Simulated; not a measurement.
**Co$_{3}$Sn$_{2}$: density, localisation and related maps**

The calculation's input:

```
crystal:
  lattice:
    - [4.2229921449, 0.0, 0.0]
    - [-2.1114960725, 3.6572184775, 0.0]
    - [0.0, 0.0, 5.066854]
  atoms:
    - { symbol: Co, position: [0.0, 0.0, 0.746357], spin: 3.0 }
    - { symbol: Co, position: [0.0, 0.0, 0.253643], spin: 3.0 }
    - { symbol: Co, position: [0.6666666667, 0.3333333333, 0.0], spin: -3.0 }
    - { symbol: Sn, position: [0.6666666667, 0.3333333333, 0.5] }
    - { symbol: Sn, position: [0.3333333333, 0.6666666667, 0.0] }
basis:
  ecutwfc: 420
kpoints:
  mp_grid: { grid: [12, 12, 8] }
hamiltonian:
  xc: pbesol
scf:
  occupations: { method: gaussian, width: 0.1 }
  lower_state_search: "off"
output:
  forces: true
  stress: true
  eigenvalues: true
  populations: true
  write_density: true
  write_potential: true
  elf: true
  volumetric_format: npy
magnetization:
  spin_polarized: true
```

Command:

```sh
dft run input.yaml --threads 1 --pin off --max-ram 2560MiB --backend cpu --events-out ev --progress --plain --runs-dir out
```

Below, planes, directions and counts refer to the conventional cell (a = 4.22 Å, b = 4.22 Å, c = 5.07 Å, α = 90.00°, β = 90.00°, γ = 120.00°).

Space group P-6m2; a cell that goes back to a database of computed crystals (as listed there, or changed since), not necessarily the ambient phase; computed pressure about −6 GPa in this cell; the program warned that a starting moment wasn't kept; spin-polarised.

All numbers below come from DFT PBEsol, scalar-relativistic, plane waves, PAW.

The density is the valence pseudo-density of a PAW calculation; it isn't the true density close to the nuclei.

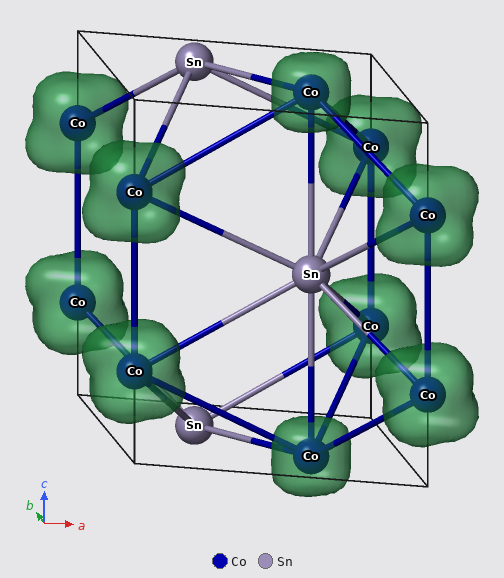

Figure 1. Isosurfaces of the magnetisation density (up minus down) at +0.15 (green) and −0.15 e/Å³ (red), seen slightly off an axis. Sticks mark near contacts.

Question: Describe the spin distribution.

Answer: The largest spin moments sit on Co: +1.1 μB (×2) and +0.5 μB in one cell of 5 atoms: parallel moments (a ferromagnetic arrangement) in this solution. The cell of the calculation (5 atoms) carries 2.6 μB of net spin moment. Only one sign reaches the isovalue.

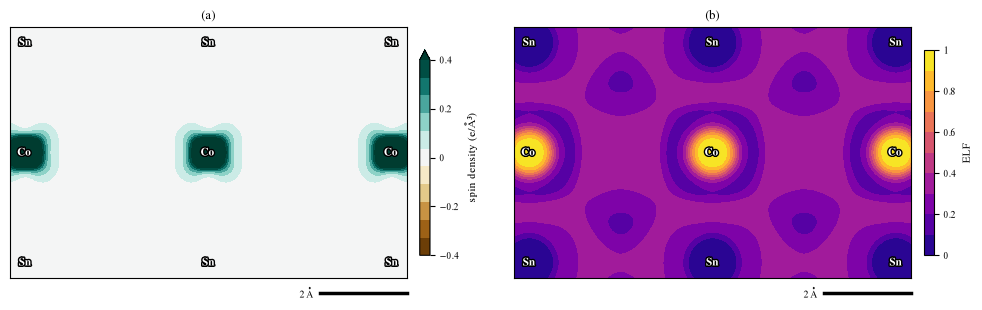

Figure 2. (a) spin density; (b) electron localisation function on the (010) plane of the conventional cell.

Question: Interpret the plot.

Answer:
- The plane passes through Co and Sn nuclei.
- Co–Sn (2.53 Å): the ELF is about 0.35 at the midpoint.
- The features right at Co lie inside the PAW spheres, where the map follows smoothed inner orbitals and isn't to be read closely.

Question: Does the calculation make it a metal, or give it a gap?

Answer: It is metallic or semimetallic at this level of theory: no gap opens.

Timing: a run of the PBEsol single point behind this (5 atoms in its input) needed 3.4 min of wall time on one thread of Arm Neoverse V2, with a peak memory of 0.75 GiB. The host was shared with other jobs. The program was a development build.
